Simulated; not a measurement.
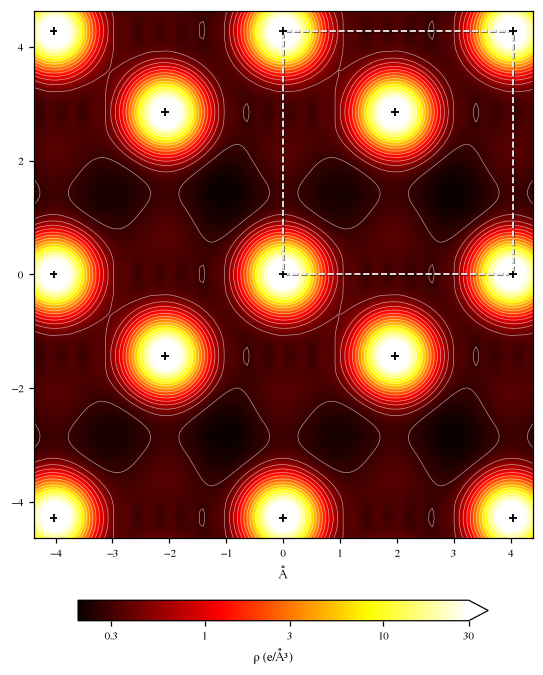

The valence charge density (pseudo) on a plane through atoms (crosses mark nuclei in the plane).

Computed with DFT r2SCAN, scalar-relativistic, plane waves, PAW.

Candidates:
A. Co, a = 2.47 Å, b = 2.47 Å, c = 4.03 Å, α = 90.00°, β = 90.00°, γ = 120.00°. Space group P-3m1; a cell that goes back to a database of computed crystals (as listed there, or changed since), not necessarily the ambient phase; spin-polarised.
B. Ni$_{2}$Ge, a = 3.98 Å, b = 3.98 Å, c = 5.04 Å, α = 90.00°, β = 90.00°, γ = 120.00°. Space group P6₃/mmc; a cell that goes back to a database of computed crystals (as listed there, or changed since), not necessarily the ambient phase; computed without spin polarisation.

Which system is this?

Answer. Candidate A: Co on the (110) plane of the conventional cell, which holds Co. Co–Co (2.43 Å): the density is about 0.38 e/Å³ at the midpoint. Co–Co (2.52 Å): ρ is about 0.32 e/Å³ halfway.

Of two timed runs behind this (r2SCAN cell relaxation; inputs of 2 to 6 atoms), the shorter took 3.4 min of wall time and the longer 3.9 min, on one thread of Arm Neoverse V2 or Intel Xeon Platinum 8259CL (Skylake/Cascade Lake). The hosts were shared with other jobs. The program was a development build.
